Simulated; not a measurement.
**Si$_{2}$W$_{3}$: density, localisation and related maps**

The calculation's input:

```
crystal:
  lattice:
    - [6.615847, 0.0, 0.0]
    - [0.0, 6.615847, 0.0]
    - [0.0, 0.0, 3.343505]
  atoms:
    - { symbol: Si, position: [0.133998, 0.633998, 0.0] }
    - { symbol: Si, position: [0.866002, 0.366002, 0.0] }
    - { symbol: Si, position: [0.633998, 0.866002, 0.0] }
    - { symbol: Si, position: [0.366002, 0.133998, 0.0] }
    - { symbol: W, position: [0.5, 0.5, 0.0] }
    - { symbol: W, position: [0.0, 0.0, 0.0] }
    - { symbol: W, position: [0.659841, 0.159841, 0.5] }
    - { symbol: W, position: [0.340159, 0.840159, 0.5] }
    - { symbol: W, position: [0.159841, 0.340159, 0.5] }
    - { symbol: W, position: [0.840159, 0.659841, 0.5] }
basis:
  ecutwfc: 420
kpoints:
  mp_grid: { grid: [6, 6, 10] }
hamiltonian:
  xc: pbesol
scf:
  occupations: { method: gaussian, width: 0.1 }
output:
  forces: true
  stress: true
  eigenvalues: true
  write_density: true
  write_potential: true
  elf: true
  volumetric_format: npy
relax:
  adjacent_minimum: "off"
  f_tol: 0.005
  max_steps: 80
  cell: { stress_tol: 0.05 }
```

Command:

```sh
dft run input.yaml --threads 2 --pin off --max-ram 5120MiB --backend cpu --events-out ev --progress --plain --runs-dir out
```

Below, planes, directions and counts refer to the conventional cell (a = 6.58 Å, b = 6.58 Å, c = 3.27 Å, α = 90.00°, β = 90.00°, γ = 90.00°).

The fields are those of the relaxed geometry.

Space group P4/mbm; a cell that goes back to a database of computed crystals (as listed there, or changed since), not necessarily the ambient phase.

These are results of DFT PBEsol, scalar-relativistic, plane waves, PAW, not measurements.

The density is the valence pseudo-density of a PAW calculation; it isn't the true density close to the nuclei.

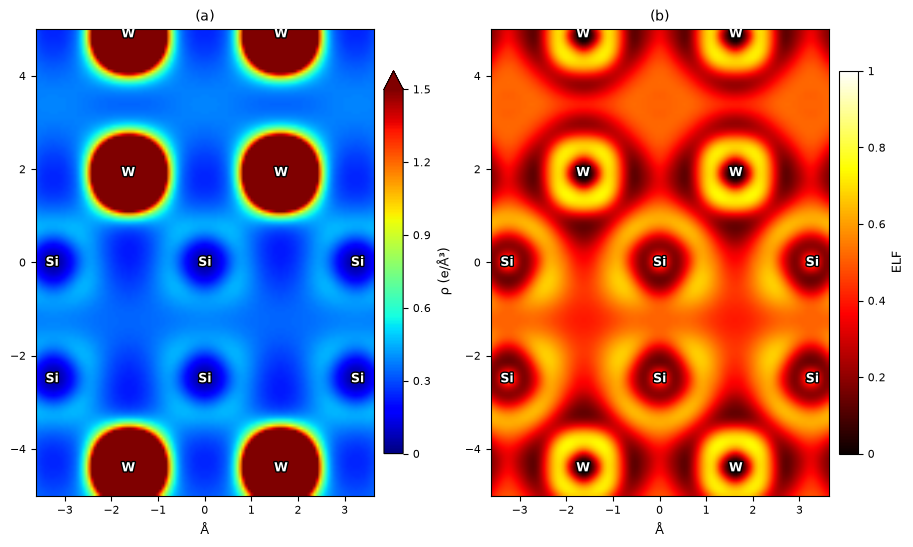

Figure 1. (a) valence electron density; (b) ELF on the (110) plane of the conventional cell.

**Interpret the plot.**

- Atoms in the plane: Si and W.
- Si–Si (2.50 Å): ρ at the midpoint is about 0.38 e/Å³; the ELF reaches about 0.50 near the midpoint.
- Si–W (2.52 Å): ρ is about 0.45 e/Å³ halfway; the ELF peaks at about 0.65 in the valence shell of Si, 0.9 Å from its nucleus, and is about 0.40 at the midpoint.
- W–W (2.98 Å): ρ at the midpoint is about 0.34 e/Å³; the ELF is about 0.40 at the midpoint.
- Between the atoms the lowest density in this plane is 0.22 e/Å³.
- The features right at W lie inside the PAW spheres, where the map follows smoothed inner orbitals and isn't to be read closely.

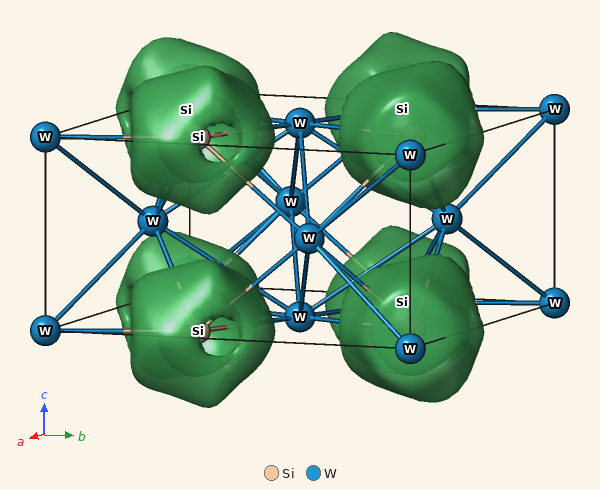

Figure 2. Isosurface of the electron localisation function at 0.55 (green), seen slightly off an axis. Only the valence region is drawn (cores and ρ < 0.01 e/Å³ removed). Sticks mark near contacts.

**Where are the electrons localised?**

At this value the surface marks out four regions wrapped around Si (the valence shell of each), counted in one cell of 10 atoms. Regions shared between cells count once.

**Metal or insulator at this level of theory?**

It is gapless in this calculation (a metal or semimetal).

Cost: a run of the PBEsol cell relaxation behind this (10 atoms in its input) needed 4.2 min of wall time on 2 threads of AMD EPYC (Zen 3), with a peak memory of 0.73 GiB. The host was shared with other jobs. The program was a development build.
